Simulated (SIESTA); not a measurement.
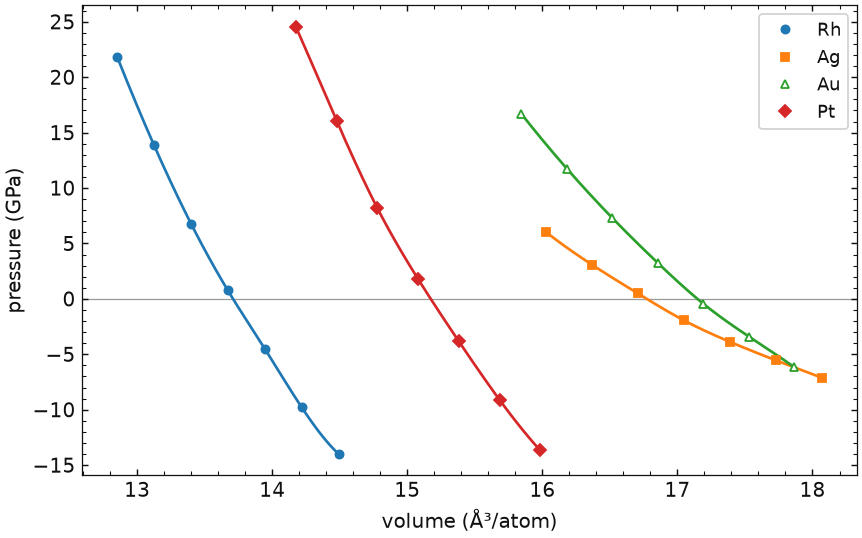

The plot gives the computed pressure against volume, with one curve for each element, for Ag, Au, Pt and Rh (all in space group Fm-3m (No. 225)).

Computed with SIESTA 5.4.2: DFT in numerical atomic orbitals with pseudopotentials, no spin polarisation; energies at scaled volumes of the given cell, shape and fractions fixed, counted from the fit's minimum, third-order Birch-Murnaghan fit. Level: PBEsol.

occupations Fermi–Dirac; smearing width 0.05 eV.

Settings that differ: Rh: k mesh 12×12×12, potentials PseudoDojo-0.4-standard,-converted-to PSML,-two-zetas-on-semicore-shells; Ag: k mesh 11×11×11, potentials PseudoDojo-0.4-standard, converted-to-PSML; Au: k mesh 11×11×11, potentials PseudoDojo-0.4-standard,-converted-to PSML,-two-zetas-on-semicore-shells; Pt: k mesh 12×12×12, potentials PseudoDojo-0.4-standard,-converted-to PSML,-two-zetas-on-semicore-shells.

**Order the curves by fitted equilibrium volume, smallest first.**

Rh 13.706, Pt 15.167, Ag 16.755, Au 17.159 Å³/atom.

**Order the curves by fitted bulk modulus, smallest first.**

Ag 119.7, Au 171.0, Rh 287.8, Pt 299.3 GPa.

**For Rh: read off the course of the pressure.**

It falls from 21.86 GPa at volume 12.85 Å³/atom to −14.00 GPa at 14.49 Å³/atom, and changes sign near 13.71 Å³/atom.

Limits of the calculation: mulliken charges mean little with such far-reaching orbitals; short basis over semicore shells (Ag, Au, Pt); spin-orbit coupling left out, heavy elements (Au, Pt).
